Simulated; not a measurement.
Single-point calculation, with input and output: C

The run: single-point calculation of C (slab, 4 atoms in the cell). Method and program: DFT PBE+D3(BJ), scalar-relativistic, plane waves, PAW, PAW set soft_1, no spin polarisation.

The structure derives from an entry of the Crystallography Open Database.

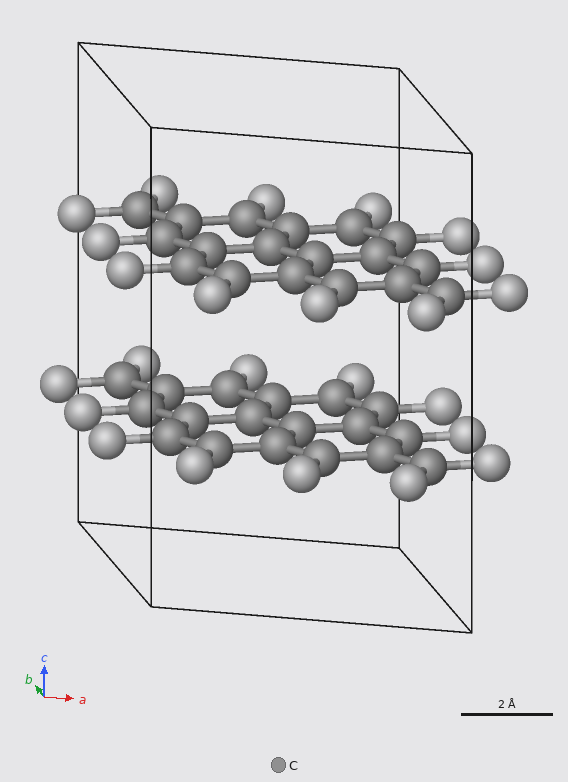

*The input geometry (ball-and-stick view of the 3 × 3 repeat of the cell, with the vacuum cut short, seen slightly off an axis; neighbours outside the cell are drawn fainter). An atom can appear more than once, as a periodic image.*

Near neighbours in the periodic cell (some may lie outside the picture): C has 3 C at 1.42 Å.

## Key numbers

```csv
quantity,value
outcome,converged
electrons treated,16
free energy,−1004.1979 eV
"vacuum level above the Fermi level, top face",4.25 eV
"vacuum level above the Fermi level, bottom face",4.25 eV
Fermi energy,0.076 eV
gap on the k-point mesh,0.22 eV
vacuum level above the Fermi level (upper face),4.25 eV
largest force (length of the vector),0.024 eV/Å
hardware,"1 thread of Arm Neoverse N1, 24 GiB of memory available, shared host"
wall time,21 s
peak memory,0.36 GiB
```

Warnings of the run: the structure was made exactly symmetric; the exchange-correlation potential is rough where the density is thin.

## Input
```yaml
crystal:
  lattice:
    - [2.4656524409, 0.0, 0.0]
    - [-1.2328262205, 2.1353176508, 0.0]
    - [0.0, 0.0, 17.5000663883]
  atoms:
    - { symbol: C, position: [0.6666666667, 0.3333333333, 0.2571437784] }
    - { symbol: C, position: [0.3333333333, 0.6666666667, 0.2571418816] }
    - { symbol: C, position: [0.8333333333, 0.3333333333, 0.4805733991] }
    - { symbol: C, position: [0.5, 0.6666666667, 0.4805715023] }
basis:
  ecutwfc: 420
kpoints:
  mp_grid: { grid: [15, 15, 1] }
hamiltonian:
  xc: pbe
  pseudopotentials: { kind: paw, paw: { folder: soft_1 } }
  dispersion: d3bj
scf:
  occupations: { method: gaussian, width: 0.1 }
output:
  forces: true
  eigenvalues: true
  write_density: true
  write_potential: true
  elf: true
  volumetric_format: npy
efield:
  axis: 3
  dipole_correction: true
  ramp_width: 0.04
```

Launched with:
```bash
dft run input.yaml --threads 1 --pin off --max-ram 3072MiB --backend cpu --events-out ev --progress --plain --runs-dir out
```

## The program's output
```
Warning: the atoms were moved onto the symmetric positions of the space group found under crystal.symmetry.tolerance 1.0e-5 (fractional; no operation is sought that the atoms, as they stand in a round, miss by more than twice it, and no atom is moved by as much as it), and the run uses the moved positions. Before a round's move an operation carried an atom to 3.32e-5 Å from where it should land, the largest such distance. Atom 0 (counting from 0) moved farthest, by 1.66e-5 Å; the longest move in fractions of the cell, of whichever atom, is 0.09 of the tolerance, in 1 round. To run the atoms as typed, lower crystal.symmetry.tolerance until the operations that they miss are no longer found, or set crystal.symmetry.detect: false (a key that needs symmetry detection or time reversal refuses this as the deck is read). The positions used, in the order of the run's atom list: position: [0.66666666665, 0.3333333333, 0.25714283000000004]; position: [0.33333333335, 0.6666666667, 0.25714283000000004]; position: [0.8333333333, 0.3333333333, 0.4805724507]; position: [0.5, 0.6666666667, 0.4805724507]; The lattice was moved too: crystal.lattice keeps the space group found at crystal.symmetry.tolerance 1.0e-5 only nearly: the operation that it misses by the most changes a squared length by the fraction 4.68e-11. The run uses the lattice that is a stretch of the typed one, with no rotation, onto the one that keeps every operation to a double's rounding (on a very oblique basis the stretch itself rounds by more); the deck's lattice vector that moved farthest moved by 2.89e-11 Å. To run the lattice as typed, set crystal.symmetry.detect: false, as for the atoms. crystal.lattice made exact, in Å and degrees: [[2.4656524409, 2.8867535779013515e-11, 0.0], [-1.232826220475, 2.135317650785566, 0.0], [0.0, 0.0, 17.5000663883]]. Pasted over the deck's crystal.lattice, beside positions in fractional coordinates, it runs the same cell (given as lengths and angles, that cell in the form's own orientation, a rigid turn of the misfit's size from the one run here, for which a checkpoint.post_process_only pass over this run's state can be refused: where this run relaxes nothing, give such a pass this deck's own crystal.lattice, as typed; behind a relaxation, as crystal.lattice, the state's own cell, identity.cell in its checkpoint.json), and a matrix so pasted ends this notice, except on a very skew basis of the lattice, where the rounding of the pasted numbers themselves can read as a misfit: the cell is then moved again, and that move is told again. The lattice as run is in this notice's lattice.as_run_ang field (Run.prep()["deck_notices"] in Python, the deck_notice line of an events file, deck_notices of dft run --dry-run=json, or deck_notices in record.json in the deck's checkpoint.write directory).
Engine: dft, aarch64-unknown-linux-gnu
Pseudopotentials: kind: paw
Pseudopotential: C, paw, valence charge 4, recommended cutoff 420 eV (normal), [file]
Functional definition: PBE
  parameter kappa = 0.804
  parameter beta = 0.06672455060314922
  exchange = pbe_x(kappa = kappa, mu = beta*pi^2/3)
  correlation = pbe_c(beta = beta)
Crystal: 4 atoms, lattice volume = 92.137 Å³
Basis set: ecut = 420 eV, 1745 PW (Γ), exchange–correlation on 36×36×240 points (8 copies of the dense FFT grid, shifted against one another)
Bands: 12, of which v1, the nominal top of the filled ones, is band 8 counted from 1 (7 counted from 0)
Symmetry: 2 space group operations
k-points: 64 of 225 (time reversal used)
Non-local potential: C, projectors of the file, l = 0: 2, l = 1: 2, l = 2: 1
PAW form: soft (Blöchl's): semilocal exchange-correlation on the pseudo side does not see the compensation charge
PAW one-centre angular grid: C, 110 points (default); XC on 64 Gauss nodes
Initial density: superposition of atomic densities (neutral atoms: chi_scale 0, normalization atom)
Initial wavefunctions: pseudopotential atomic-orbital guess
Functional: x = pbe(κ = 0.804, μ = 0.2195149727645171), c = pbe(β = 0.06672455060314922)
SCF iter   1: F=—  HF=-1006.478957 eV  |F-HF|=—  |Δ(HF+E_count)|=         —  Δρ=7.90e-2  dr2=5.23e0  ethr=3.10e-3  p=-0.000 e·Å  D=-1.10e-6 V/Å  ΔV_dip=0.00 eV  dr2_dipole=1.12e-7  V_vac-E_F(+/−)=8.25/8.25 eV  ⟨swp⟩=6.3  Hψ=5259  notcnv=0
efield: sawtooth ramp at fractional position 0.8489 (placed from the atoms, in the widest stretch of the axis that holds none; the zero of the levels goes with the place), width 0.0400; the density the first Hamiltonian is built on has a dipole p = -0.000 e·Å; the dipole correction subtracts the counter field D = -1.10e-6 V/Å, which shifts the + side's vacuum level by +0.00 eV against the − side's; the planar-averaged density in the ramp window peaks in size at 1.1e-6 e/Å³
preconditioner: auto → LDOS  [insulator: Δε(μ)=0.150 eV  Ē_g=16.284 eV  σ=0.100 eV  W_gap=0.71  n_scr=10 (ndim 8)  ℏωp=15.5 eV  f_vac=0.545  D(μ)=0.21/eV (n_scr^D=2)  ε∞_Penn≈1.9  β→1.0]
SCF iter   2: F=—  HF=-1004.540451 eV  |F-HF|=—  |Δ(HF+E_count)|=    1.94e0  Δρ=2.74e-2  dr2=7.52e-1  ethr=3.10e-3  p=0.000 e·Å  D=3.00e-4 V/Å  ΔV_dip=-0.01 eV  dr2_dipole=1.30e-5  V_vac-E_F(+/−)=2.73/2.74 eV  ⟨swp⟩=4.0  Hψ=2736  notcnv=0
preconditioner: auto → none  [insulator: Δε(μ)=0.255 eV  Ē_g=13.945 eV  σ=0.100 eV  W_gap=0.93  n_scr=10 (ndim 8)  ℏωp=15.5 eV  f_vac=0.589  D(μ)=0.06/eV (n_scr^D=0)  ε∞_Penn≈2.2  β→0.5]
SCF iter   3: F=—  HF=-1004.197513 eV  |F-HF|=—  |Δ(HF+E_count)|=   3.43e-1  Δρ=4.39e-3  dr2=8.72e-3  ethr=3.10e-3  p=0.002 e·Å  D=3.40e-3 V/Å  ΔV_dip=-0.06 eV  dr2_dipole=2.95e-4  V_vac-E_F(+/−)=4.38/4.44 eV  ⟨swp⟩=2.9  Hψ=2084  notcnv=0
SCF iter   4: F=—  HF=-1004.205051 eV  |F-HF|=—  |Δ(HF+E_count)|=   7.54e-3  Δρ=1.89e-3  dr2=2.79e-2  ethr=5.45e-5  p=-0.014 e·Å  D=-2.74e-2 V/Å  ΔV_dip=0.48 eV  dr2_dipole=8.84e-3  V_vac-E_F(+/−)=4.35/3.87 eV  ⟨swp⟩=3.8  Hψ=2206  notcnv=0
SCF iter   5: F=—  HF=-1004.200092 eV  |F-HF|=—  |Δ(HF+E_count)|=   4.96e-3  Δρ=1.05e-3  dr2=1.10e-2  ethr=5.45e-5  p=0.008 e·Å  D=1.67e-2 V/Å  ΔV_dip=-0.29 eV  dr2_dipole=4.50e-3  V_vac-E_F(+/−)=4.04/4.33 eV  ⟨swp⟩=3.0  Hψ=2012  notcnv=0
SCF iter   6: F=—  HF=-1004.197930 eV  |F-HF|=—  |Δ(HF+E_count)|=   2.16e-3  Δρ=2.56e-4  dr2=1.78e-4  ethr=5.45e-5  p=0.001 e·Å  D=1.67e-3 V/Å  ΔV_dip=-0.03 eV  dr2_dipole=4.84e-5  V_vac-E_F(+/−)=4.22/4.25 eV  ⟨swp⟩=1.9  Hψ=842  notcnv=0
SCF iter   7: F=—  HF=-1004.197921 eV  |F-HF|=—  |Δ(HF+E_count)|=   8.87e-6  Δρ=6.65e-5  dr2=3.75e-6  ethr=1.11e-6  p=-0.000 e·Å  D=-4.62e-5 V/Å  ΔV_dip=0.00 eV  dr2_dipole=1.89e-8  V_vac-E_F(+/−)=4.25/4.25 eV  ⟨swp⟩=2.3  Hψ=1231  notcnv=0
SCF iter   8: F=—  HF=-1004.197933 eV  |F-HF|=—  |Δ(HF+E_count)|=   1.13e-5  Δρ=2.82e-5  dr2=3.32e-7  ethr=2.34e-8  p=0.000 e·Å  D=5.35e-6 V/Å  ΔV_dip=-0.00 eV  dr2_dipole=9.61e-9  V_vac-E_F(+/−)=4.25/4.25 eV  ⟨swp⟩=2.5  Hψ=1430  notcnv=0
SCF iter   9: F=-1004.197934 eV  HF=-1004.197934 eV  |F-HF|=3.82e-8  |Δ(HF+E_count)|=   1.02e-6  Δρ=6.53e-6  dr2=5.11e-8  ethr=6.25e-10  p=0.000 e·Å  D=3.47e-6 V/Å  ΔV_dip=-0.00 eV  dr2_dipole=7.46e-9  V_vac-E_F(+/−)=4.25/4.25 eV  ⟨swp⟩=14.3  Hψ=7481  notcnv=0
SCF 1 converged in 9 iterations: F = -1004.197934 eV  dr2 = 5.11e-8
  greatest PAW one-centre occupation: 0.673 electrons in one spin orbital (limit 2), on the C atom at site 3 (counted from 0), in its partial waves of l = 0
WARN: The output density's exchange-correlation potential varies sharply where the density is thin. Do not read a vacuum level from v_tot or v_xc, or from such a field of the output density. On a cell that repeats whose density bears no net charge and no dipole along the vacuum's axis use v_es (v_loc + v_h of the components); under efield.dipole_correction with no amplitude use v_es + v_field, which holds any external_charges[].barrier, or the levels of the report's work_function block, which leave it out; under a non-zero efield.amplitude the vacuum is tilted and has no level; on a cell that repeats and bears such a dipole with no correction it is tilted too, and efield.dipole_correction with no amplitude gives each side of its ramp a level where efield: is served; in a cell that repeats whose density bears a net charge (total_charge, or a fill off its count) it is curved and has none; of a slab under crystal.periodic whose density bears no net charge use v_es, which has a level on each side, short of where the two are joined; of another it falls or rises all the way out and has none; of a slab beside external_charges read slab_vacuum_level instead, which it has where they leave it neutral. The grid or the basis barely resolves most such structure, and the values can differ between equally converged runs; as a rule a tighter scf.convergence.dr2_threshold does not remove it. Where the density itself ripples (under the LDA too) a higher basis.ecutwfc lessens it. The files hold the spikes' plane waves up to the density's cutoff. Files: v_tot_of_output_density and the like, and their columns of v_z.tsv (output.write_potential); v_xc_of_output_density and the like, and their columns of v_comp_z.tsv (output.write_potential_components). Measured: with its Gaussian average of σ = 0.25 Å subtracted twice, the exchange-correlation potential is over 0.1 eV at 22 of the grid points where the equally averaged density (valence and model cores) is under 1e-3 e/Å³, and 0.142 eV at the most among them, at an averaged density of 3.7e-7 e/Å³. The input density's (outcome.potential() and, of a run that writes arrays, v_tot and v_xc) is over 0.1 eV, so measured, at 408 points of its own thin density, 0.173 eV at the most. See output.write_potential in the manual, Limitations
SCF converged after 9 iterations
Free energy (F): -1004.197934 eV
Harris-Foulkes:  -1004.197934 eV  (|F-HF|=3.82e-8)
Internal energy: -1004.197427 eV  (E = F + TS)
E sigma→0 (E₀):  -1004.197681 eV
Entropy (-TS):   -0.000506 eV (-0.127 meV/atom)
Fermi energy:    0.075555 eV
Dipole field:    D = -0.000168 V/Å  (p = -0.000085 e·Å, saw-weighted, corrected)
Work function:   Φ+ = 4.2507 eV   Φ− = 4.2478 eV
Levels:          The Fermi level and band energies are counted from a zero that moves with the ramp; work functions are not
--- Per-component energies (eV) ---
  E_band       = -145.191127
  E_kinetic    = 353.859348
  E_local      = -5397.135164  (includes V_loc(G=0)·N_el)
  E_nonlocal   = 93.730942
  E_hartree    = 2533.431069
  E_xc         = -187.734931
  E_vxc        = -231.157672  (∫ρ·V_xc dr)
  E_paw        = -400.386896  (= ΣΔE_a)
  E_vpaw       = -31.356673  (= ΣTr[D̂ρ^β])
  E_aug_tail   = 0.000065  (compensation charges beyond the density's cutoff)
  E_efield     = 0.000000  (sawtooth field / dipole correction)
  E_vefield    = 0.000000  (∫n·V_field dr)
  E_ewald      = 2000.471162
  E_disp       = -0.433023  (pairwise vdW)
  E_smearing   = -0.000506  (= −TS)
  E_closure    = -0.000000  (closes the sum)
  Σ components = -1004.197934   (vs F -1004.197934, Δ=0.00e0)
--- Forces (eV/Å), atoms counted from 1 ---
  atom   1  C     -0.00131184     0.00004042     0.02440372
  atom   2  C     -0.00131184    -0.00004042     0.02440372
  atom   3  C      0.00131158     0.00003545    -0.02433873
  atom   4  C      0.00131158    -0.00003545    -0.02433873
  max |Σ_I F_I| component: 1.30e-4 eV/Å
--- Band table (eV; the first three rows and the last of 64) ---
  k-point 0: bands = ["-19.4729", "-19.4316", "-7.7571", "-7.3386", "-2.9670", "-2.9663", "-2.9649", "-2.9642", "3.3450", "3.8765", "4.6783", "6.0399"]
  k-point 1: bands = ["-19.3678", "-19.3268", "-7.6304", "-7.2139", "-3.3925", "-3.3889", "-3.1890", "-3.1874", "3.4860", "4.0191", "4.8201", "6.1762"]
  k-point 2: bands = ["-19.0533", "-19.0132", "-7.2526", "-6.8421", "-4.5224", "-4.5163", "-3.7533", "-3.7515", "3.9089", "4.4464", "5.2453", "6.5834"]
  k-point 63: bands = ["-15.6897", "-15.6591", "-10.1661", "-10.1488", "-8.2240", "-8.2118", "-3.3719", "-3.0468", "3.3899", "3.6052", "8.5099", "9.0495"]
```

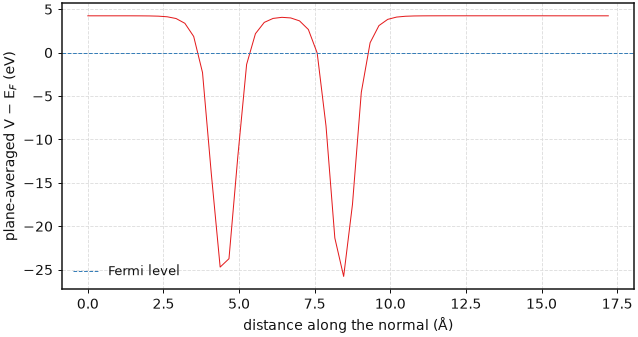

*Plane average of the electrostatic potential energy of an electron across the cell, from the Fermi level.*

The vacuum level lies 4.25 eV above the Fermi level.

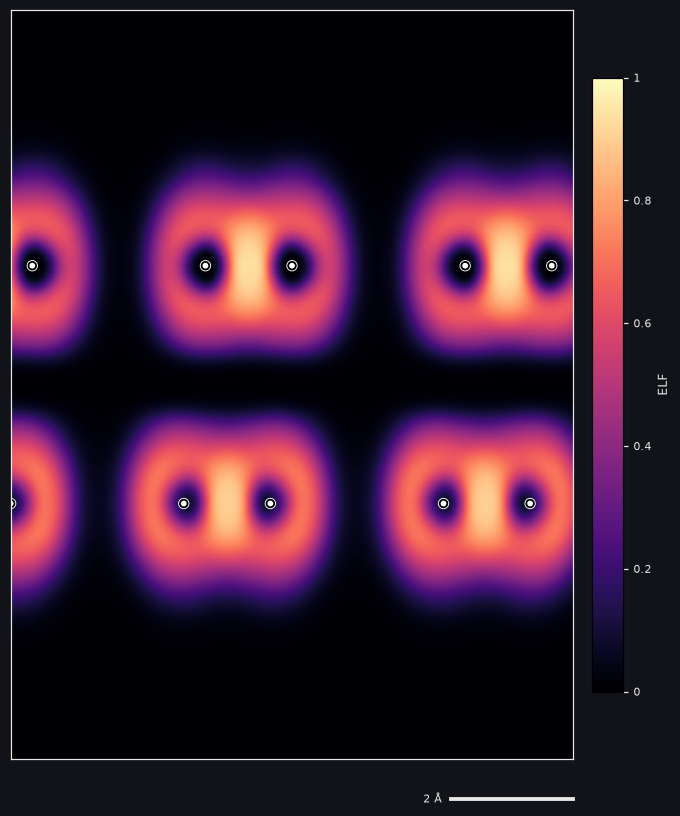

*Electron localisation function on the (110) plane of the calculation cell, a cut from vacuum to vacuum. Circles mark the nuclei in the plane (C).*

C–C (1.42 Å): the ELF peaks at about 0.95 between the atoms, which marks a covalent bond. The fields are those of the smooth PAW valence density.

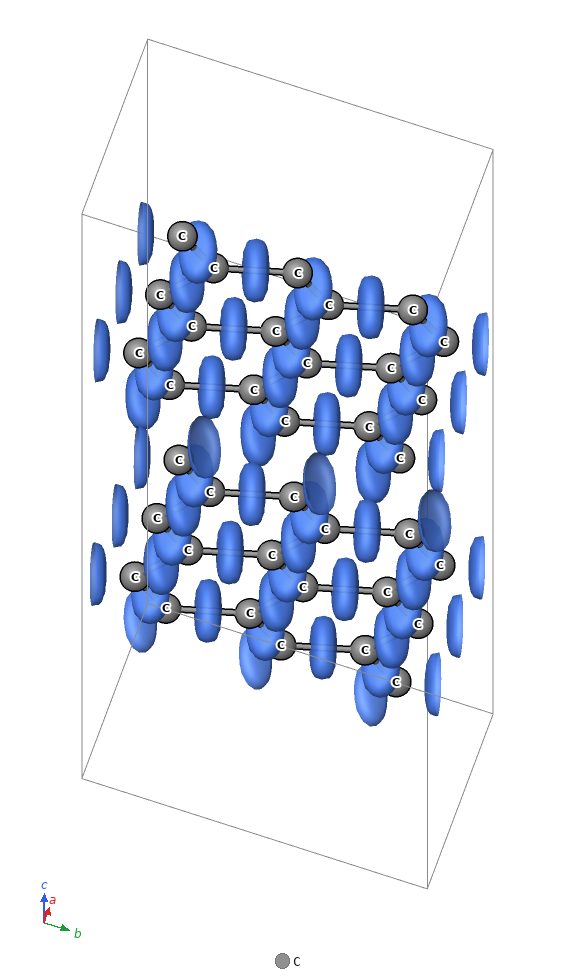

*Isosurface of the electron localisation function at 0.85 (blue), seen at an oblique angle. Only the valence region is drawn (cores and ρ < 0.01 e/Å³ removed). Sticks mark near contacts.*
